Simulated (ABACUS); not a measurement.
# Band-structure run of NaF

System: NaF (2 atoms in the cell).
Method: Kohn-Sham DFT of a periodic cell, PBE, PseudoDojo NC SR 0.5 PBE stringent, no spin polarisation (ABACUS 3.10.1).

The structure derives from an entry of the Crystallography Open Database. It belongs to a series of runs on one base structure; here: bands on the converged density.

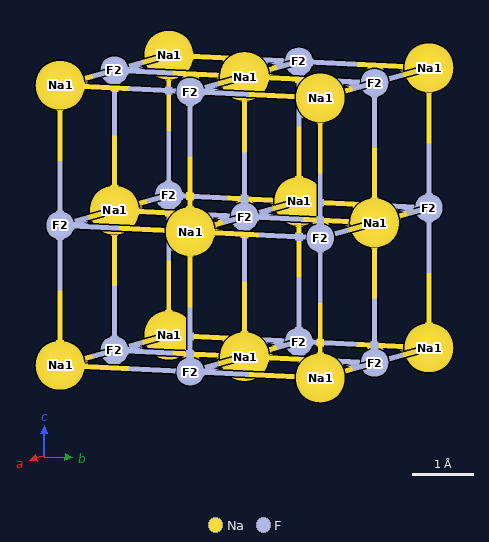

The input geometry (ball-and-stick view of the cell 4 times as large as that of the calculation, set on its symmetry axes, seen slightly off an axis; atoms are numbered from 1 in the order of the input). Near neighbours in the crystal (not all of them lie inside the picture): Na has 6 F at 2.32 Å; F has 6 Na at 2.32 Å.

Key numbers

| quantity | value |
| --- | --- |
| outcome | converged |
| space group (tolerance 0.01 Å) | Fm-3m (225) |
| electrons treated | 16 |
| Fermi energy of the self-consistent step | 5.359 eV |
| gap on the band path | 6.32 eV |
| hardware | 4 threads of Intel Xeon @ 2.50GHz (Skylake/Cascade Lake), 16 GiB of memory available, shared host |
| wall time | 10 s (CPU time 41 s) |
| peak memory | 0.36 GiB |

Input
```
INPUT_PARAMETERS
suffix              NaF
calculation         nscf
basis_type          pw
pseudo_dir          ./
symmetry            -1
dft_functional      pbe
ecutwfc             89.0
pseudo_rcut         10
nspin               1
nbands              18
ks_solver           dav
smearing_method     fd
smearing_sigma      0.00367493
scf_thr             1e-08
scf_nmax            100
mixing_type         broyden
mixing_beta         0.7
init_chg            file
pw_diag_thr         1e-07
out_band            1
kpar                4
```

File STRU
```
ATOMIC_SPECIES
Na 22.9898 Na.upf
F 18.9984 F.upf

LATTICE_CONSTANT
1.8897261246

LATTICE_VECTORS
-2.3200000000 0.0000000000 2.3200000000
0.0000000000 2.3200000000 2.3200000000
-2.3200000000 2.3200000000 0.0000000000

ATOMIC_POSITIONS
Direct

Na
0.0
1
0.0000000000 0.0000000000 0.0000000000 1 1 1

F
0.0
1
0.5000000000 0.5000000000 0.5000000000 1 1 1
```

File KPT
```
K_POINTS
12
Line
0.00000000 0.00000000 0.00000000 10 // G
0.50000000 0.00000000 0.50000000 10 // X
0.50000000 0.25000000 0.75000000 10 // W
0.37500000 0.37500000 0.75000000 10 // K
0.00000000 0.00000000 0.00000000 10 // G
0.50000000 0.50000000 0.50000000 10 // L
0.62500000 0.25000000 0.62500000 10 // U
0.50000000 0.25000000 0.75000000 10 // W
0.50000000 0.50000000 0.50000000 10 // L
0.37500000 0.37500000 0.75000000 1 // K
0.62500000 0.25000000 0.62500000 10 // U
0.50000000 0.00000000 0.50000000 1 // X
```

Launched with:
```bash
OMP_NUM_THREADS=1 mpirun -np 4 abacus > log
```

Log
```
ABACUS v3.10.1

               Atomic-orbital Based Ab-initio Computation at UStc

 ------------------------------------------------------------------------------------

 READING GENERAL INFORMATION
                           global_out_dir = OUT.NaF/
                           global_in_card = INPUT
                               pseudo_dir = ./
                              orbital_dir =
                                    DSIZE = 4
                                    GSIZE = 1

 READING UNITCELL INFORMATION
                                    ntype = 2
                  lattice constant (Bohr) = 1.88973
              lattice constant (Angstrom) = 1

 READING ATOM TYPE 1
                               atom label = Na
                      L=0, number of zeta = 1
                      L=1, number of zeta = 1
                      L=2, number of zeta = 1
             number of atom for this type = 1

 READING ATOM TYPE 2
                               atom label = F
                      L=0, number of zeta = 1
                      L=1, number of zeta = 1
                      L=2, number of zeta = 1
             number of atom for this type = 1

                        TOTAL ATOM NUMBER = 2
DIRECT COORDINATES
    atom                   x                   y                   z     mag                  vx                  vy                  vz
taud_Na1            0.0000000000        0.0000000000        0.0000000000  0.0000        0.0000000000        0.0000000000        0.0000000000
taud_F1            0.5000000000        0.5000000000        0.5000000000  0.0000        0.0000000000        0.0000000000        0.0000000000

                          Volume (Bohr^3) = 168.535
                             Volume (A^3) = 24.9743

 Lattice vectors: (Cartesian coordinate: in unit of a_0)
                -2.32                  +0               +2.32
                   +0               +2.32               +2.32
                -2.32               +2.32                  +0
 Reciprocal vectors: (Cartesian coordinate: in unit of 2 pi/a_0)
            -0.215517           -0.215517           +0.215517
            +0.215517           +0.215517           +0.215517
            -0.215517           +0.215517           -0.215517
 The esolver type has been set to : ksdft_pw

                PAO radial cut off (Bohr) = 10

 Read in pseudopotential file is Na.upf
                     pseudopotential type = NC
          exchange-correlation functional = PBE
                 nonlocal core correction = 0
                        valence electrons = 9
                                     lmax = 1
                           number of zeta = 3
                     number of projectors = 4
                           L of projector = 0
                           L of projector = 0
                           L of projector = 1
                           L of projector = 1
                PAO radial cut off (Bohr) = 10

 Read in pseudopotential file is F.upf
                     pseudopotential type = NC
          exchange-correlation functional = PBE
                 nonlocal core correction = 1
                        valence electrons = 7
                                     lmax = 2
                           number of zeta = 2
                     number of projectors = 5
                           L of projector = 0
                           L of projector = 0
                           L of projector = 1
                           L of projector = 1
                           L of projector = 2
     initial pseudo atomic orbital number = 9

 SETUP THE ELECTRONS NUMBER
            electron number of element Na = 9
      total electron number of element Na = 9
             electron number of element F = 7
       total electron number of element F = 7
            AUTOSET number of electrons:  = 16
                           occupied bands = 8
                                   NBANDS = 18
                                   NLOCAL = 18

%%%%%%%%%%%%%%%%%%%%%%%%%%%%%%%%%%%%%%%%%%%%%%%%%%%%%%%%%%%%%%%%%%%%%%%%%%%%%%%%%%%%%%%%%%%%%%%%%%%%%%%%%%
 Warning: the number of valence electrons in pseudopotential > 1 for Na: [Ne] 3s1
 Pseudopotentials with additional electrons can yield (more) accurate outcomes, but may be less efficient.
 If you're confident that your chosen pseudopotential is appropriate, you can safely ignore this warning.
%%%%%%%%%%%%%%%%%%%%%%%%%%%%%%%%%%%%%%%%%%%%%%%%%%%%%%%%%%%%%%%%%%%%%%%%%%%%%%%%%%%%%%%%%%%%%%%%%%%%%%%%%%

 SETUP THE PLANE WAVE BASIS
 energy cutoff for charge/potential (unit:Ry) = 356
            fft grid for charge/potential = [ 40, 40, 40 ]
                        fft grid division = [ 1, 1, 1 ]
        big fft grid for charge/potential = [ 40, 40, 40 ]
                                     nbxx = 64000
                                     nrxx = 64000

 SETUP PLANE WAVES FOR CHARGE/POTENTIAL
                    number of plane waves = 19195
                         number of sticks = 955

 PARALLEL PW FOR CHARGE/POTENTIAL
     PROC   COLUMNS(POT)             PW
        1            955          19195
 --------------- sum -------------------
        1            955          19195
                            number of |g| = 234
                                  max |g| = 32.1418
                                  min |g| = 0

----------- Double Check Mixing Parameters Begin ------------
mixing_type: broyden
mixing_beta: 0.7
mixing_gg0: 1
mixing_gg0_min: 0.1
mixing_ndim: 8
----------- Double Check Mixing Parameters End ------------

 SETUP K-POINTS
                                    nspin = 1
                                   nkstot = 102
K-POINTS DIRECT COORDINATES
 KPOINTS    DIRECT_X    DIRECT_Y    DIRECT_Z  WEIGHT
       1  0.00000000  0.00000000  0.00000000  1.0000
       2  0.05000000  0.00000000  0.05000000  1.0000
       3  0.10000000  0.00000000  0.10000000  1.0000
       4  0.15000000  0.00000000  0.15000000  1.0000
       5  0.20000000  0.00000000  0.20000000  1.0000
       6  0.25000000  0.00000000  0.25000000  1.0000
       7  0.30000000  0.00000000  0.30000000  1.0000
       8  0.35000000  0.00000000  0.35000000  1.0000
       9  0.40000000  0.00000000  0.40000000  1.0000
      10  0.45000000  0.00000000  0.45000000  1.0000
      11  0.50000000  0.00000000  0.50000000  1.0000
      12  0.50000000  0.02500000  0.52500000  1.0000
      13  0.50000000  0.05000000  0.55000000  1.0000
      14  0.50000000  0.07500000  0.57500000  1.0000
      15  0.50000000  0.10000000  0.60000000  1.0000
      16  0.50000000  0.12500000  0.62500000  1.0000
      17  0.50000000  0.15000000  0.65000000  1.0000
      18  0.50000000  0.17500000  0.67500000  1.0000
      19  0.50000000  0.20000000  0.70000000  1.0000
      20  0.50000000  0.22500000  0.72500000  1.0000
      21  0.50000000  0.25000000  0.75000000  1.0000
      22  0.48750000  0.26250000  0.75000000  1.0000
      23  0.47500000  0.27500000  0.75000000  1.0000
      24  0.46250000  0.28750000  0.75000000  1.0000
      25  0.45000000  0.30000000  0.75000000  1.0000
      26  0.43750000  0.31250000  0.75000000  1.0000
      27  0.42500000  0.32500000  0.75000000  1.0000
      28  0.41250000  0.33750000  0.75000000  1.0000
      29  0.40000000  0.35000000  0.75000000  1.0000
      30  0.38750000  0.36250000  0.75000000  1.0000
[... 72 further k points ...]

           k-point number in this process = 26
       minimum distributed K point number = 25

[... K-POINTS CARTESIAN COORDINATES: 26 rows ...]

[... K-POINTS DIRECT COORDINATES: 26 rows ...]

 SETUP PLANE WAVES FOR WAVE FUNCTIONS
     energy cutoff for wavefunc (unit:Ry) = 89
              fft grid for wave functions = [ 40, 40, 40 ]
                    number of plane waves = 3119
                         number of sticks = 283

 PARALLEL PW FOR WAVE FUNCTIONS
     PROC   COLUMNS(POT)             PW
        1            283           3119
 --------------- sum -------------------
        1            283           3119

 SETUP NONLOCAL PSEUDOPOTENTIALS IN PLANE WAVE BASIS
 Na non-local projectors:
 projector 1 L=0
 projector 2 L=0
 projector 3 L=1
 projector 4 L=1
 F non-local projectors:
 projector 1 L=0
 projector 2 L=0
 projector 3 L=1
 projector 4 L=1
 projector 5 L=2
      TOTAL NUMBER OF NONLOCAL PROJECTORS = 21

 Init Non-Local PseudoPotential table :
 Init Non-Local-Pseudopotential done.

                                     npwx = 2421

 Make real space PAO into reciprocal space.
       max mesh points in Pseudopotential = 1001
     dq(describe PAO in reciprocal space) = 0.01
                                    max q = 1136

 number of pseudo atomic orbitals for Na is 3
WARNING: norm of atomic wavefunction # 3 of atomic type Na is 0.996862, renormalized

 number of pseudo atomic orbitals for F is 2

 -------------------------------------------
 NONSELF-CONSISTENT
 -------------------------------------------
                                 init_chg = file
 try to read charge from file
 Read in the charge density: OUT.NaF//NaF-CHARGE-DENSITY.restart

 PW ALGORITHM --------------- ION=   1  ELEC=   1--------------------------------
 k(1/102) Iter steps (avg)=10 threshold=1e-07
 k(2/102) Iter steps (avg)=9 threshold=1e-07
 k(3/102) Iter steps (avg)=11 threshold=1e-07
 k(4/102) Iter steps (avg)=11 threshold=1e-07
 k(5/102) Iter steps (avg)=13 threshold=1e-07
 k(6/102) Iter steps (avg)=14 threshold=1e-07
 k(7/102) Iter steps (avg)=15 threshold=1e-07
 k(8/102) Iter steps (avg)=29 threshold=1e-07
 k(9/102) Iter steps (avg)=19 threshold=1e-07
 k(10/102) Iter steps (avg)=16 threshold=1e-07
 k(11/102) Iter steps (avg)=18 threshold=1e-07
 k(12/102) Iter steps (avg)=18 threshold=1e-07
 k(13/102) Iter steps (avg)=20 threshold=1e-07
 k(14/102) Iter steps (avg)=24 threshold=1e-07
 k(15/102) Iter steps (avg)=23 threshold=1e-07
 k(16/102) Iter steps (avg)=20 threshold=1e-07
 k(17/102) Iter steps (avg)=20 threshold=1e-07
 k(18/102) Iter steps (avg)=16 threshold=1e-07
 k(19/102) Iter steps (avg)=17 threshold=1e-07
 k(20/102) Iter steps (avg)=16 threshold=1e-07
 k(21/102) Iter steps (avg)=16 threshold=1e-07
 k(22/102) Iter steps (avg)=15 threshold=1e-07
 k(23/102) Iter steps (avg)=16 threshold=1e-07
 k(24/102) Iter steps (avg)=15 threshold=1e-07
 k(25/102) Iter steps (avg)=16 threshold=1e-07
 k(26/102) Iter steps (avg)=16 threshold=1e-07
[... levels at 26 k points of this process ...]

 Density error is 0.00000000000
                          Error Threshold = 1.00000000000e-07
----------------------------------------------------------
     Energy           Rydberg                 eV
----------------------------------------------------------
 E_KohnSham     -140.9709514487      -1918.0081921839
 E_KS(sigma->0) -140.9709514487      -1918.0081921839
 E_Harris       -140.9709514487      -1918.0081921839
 E_band         -17.3041252499       -235.4347023040
 E_one_elec     -77.8446790605       -1059.1311942042
 E_Hartree      45.5017943439        619.0836723009
 E_xc           -24.9931580874       -340.0493610041
 E_Ewald        -83.6349086446       -1137.9113092765
 E_entropy(-TS) -0.0000000000        -0.0000000000
 E_descf        0.0000000000         0.0000000000
 E_exx          0.0000000000         0.0000000000
 E_Fermi        0.4241841569         5.7713215346
----------------------------------------------------------

 charge density convergence is achieved
 final etot is -1918.0081922 eV
 EFERMI = 5.7713215346 eV

 STATE ENERGY(eV) AND OCCUPATIONS    NSPIN == 1
 1/26 kpoint (Cartesian) = 0.0000 0.0000 0.0000 (2421 pws)
       1       -46.1889      0.0196078
       2       -18.1874      0.0196078
       3       -18.0754      0.0196078
       4       -18.0754      0.0196078
       5       -18.0754      0.0196078
       6       0.903185      0.0196078
       7       0.903185      0.0196078
       8       0.903185      0.0196078
       9        7.22163    4.95655e-15
      10        19.9643        0.00000
      11        19.9643        0.00000
      12        19.9643        0.00000
      13        22.7565        0.00000
      14        25.0352        0.00000
      15        25.0352        0.00000
      16        27.5882        0.00000
      17        27.5882        0.00000
      18        27.5882        0.00000

 2/26 kpoint (Cartesian) = -0.021552 0.0000 0.0000 (2413 pws)
       1       -46.1885      0.0196078
       2       -18.2822      0.0196078
       3       -18.0767      0.0196078
       4       -18.0767      0.0196078
       5       -17.9748      0.0196078
       6       0.841010      0.0196078
       7       0.892337      0.0196078
       8       0.892337      0.0196078
       9        7.34336    4.34417e-16
      10        19.4553        0.00000
      11        19.9832        0.00000
      12        19.9832        0.00000
      13        23.4047        0.00000
      14        24.6285        0.00000
      15        25.1001        0.00000
      16        27.7054        0.00000
      17        27.7054        0.00000
      18        27.7801        0.00000

 3/26 kpoint (Cartesian) = -0.043103 0.0000 0.0000 (2381 pws)
       1       -46.1873      0.0196078
       2       -18.3991      0.0196078
       3       -18.0803      0.0196078
       4       -18.0803      0.0196078
       5       -17.8420      0.0196078
       6       0.674815      0.0196078
       7       0.861184      0.0196078
       8       0.861184      0.0196078
       9        7.68952    4.27727e-19
      10        18.5162        0.00000
      11        20.0370        0.00000
      12        20.0370        0.00000
      13        23.6920        0.00000
      14        24.7613        0.00000
      15        25.2945        0.00000
      16        28.0558        0.00000
      17        28.0558        0.00000
      18        28.0582        0.00000

 4/26 kpoint (Cartesian) = -0.064655 0.0000 0.0000 (2385 pws)
       1       -46.1854      0.0196078
       2       -18.4906      0.0196078
       3       -18.0859      0.0196078
       4       -18.0859      0.0196078
       5       -17.7285      0.0196078
       6       0.451598      0.0196078
       7       0.813609      0.0196078
       8       0.813609      0.0196078
       9        8.21625    1.13784e-23
      10        17.5706        0.00000
      11        20.1179        0.00000
      12        20.1179        0.00000
      13        22.5326        0.00000
      14        25.6163        0.00000
      15        26.4026        0.00000
      16        28.0934        0.00000
      17        28.6339        0.00000
      18        28.6339        0.00000

 5/26 kpoint (Cartesian) = -0.086207 0.0000 0.0000 (2385 pws)
       1       -46.1830      0.0196078
       2       -18.5466      0.0196078
       3       -18.0931      0.0196078
       4       -18.0931      0.0196078
       5       -17.6492      0.0196078
       6       0.220093      0.0196078
       7       0.755254      0.0196078
       8       0.755254      0.0196078
       9        8.87749    2.05399e-29
      10        16.7159        0.00000
      11        20.2157        0.00000
      12        20.2157        0.00000
      13        21.2860        0.00000
      14        26.0622        0.00000
      15        27.7928        0.00000
      16        28.2312        0.00000
      17        29.4248        0.00000
      18        29.4248        0.00000

 6/26 kpoint (Cartesian) = -0.10776 0.0000 0.0000 (2413 pws)
       1       -46.1804      0.0196078
       2       -18.5625      0.0196078
       3       -18.1011      0.0196078
       4       -18.1011      0.0196078
       5       -17.6138      0.0196078
       6      0.0158803      0.0196078
       7       0.692560      0.0196078
       8       0.692560      0.0196078
       9        9.63691    5.20388e-36
      10        15.9792        0.00000
      11        20.0211        0.00000
      12        20.3197        0.00000
      13        20.3197        0.00000
      14        26.6251        0.00000
      15        27.2335        0.00000
      16        30.2196        0.00000
      17        30.3916        0.00000
      18        30.3916        0.00000

[... levels at 20 further k points ...]

 --------------------------------------------
 !FINAL_ETOT_IS -1918.008192183883 eV
 --------------------------------------------

 Output bands in file: OUT.NaF/BANDS_1.dat
```

Standard output
```
ABACUS v3.10.1

               Atomic-orbital Based Ab-initio Computation at UStc

%%%%%%%%%%%%%%%%%%%%%%%%%%%%%%%%%%%%%%%%%%%%%%%%%%%%%%%%%%%%%%%%%%%%%%%%%%%%%%%%%%%%%%%%%%%%%%%%%%%%%%%%%
 Warning: the number of valence electrons in pseudopotential > 1 for Na: [Ne] 3s1
 Pseudopotentials with additional electrons can yield (more) accurate outcomes, but may be less efficient.
 If you're confident that your chosen pseudopotential is appropriate, you can safely ignore this warning.
%%%%%%%%%%%%%%%%%%%%%%%%%%%%%%%%%%%%%%%%%%%%%%%%%%%%%%%%%%%%%%%%%%%%%%%%%%%%%%%%%%%%%%%%%%%%%%%%%%%%%%%%%

 UNIFORM GRID DIM        : 40 * 40 * 40
 UNIFORM GRID DIM(BIG)   : 40 * 40 * 40
 ---------------------------------------------------------
 ---------------------------------------------------------
 SPIN    KPOINTS         PROCESSORS  THREADS
 1       102             4           4
 ---------------------------------------------------------
 Use plane wave basis
 ---------------------------------------------------------
 ELEMENT NATOM       XC
 Na      1
 F       1
 ---------------------------------------------------------
 Initial plane wave basis and FFT box
 ---------------------------------------------------------
 -------------------------------------------
 NONSELF-CONSISTENT :
 -------------------------------------------
 START CHARGE      : file
 ITER       ETOT/eV          EDIFF/eV         DRHO     TIME/s
 DA1     -1.91800819e+03   0.00000000e+00   0.0000e+00   9.73
```
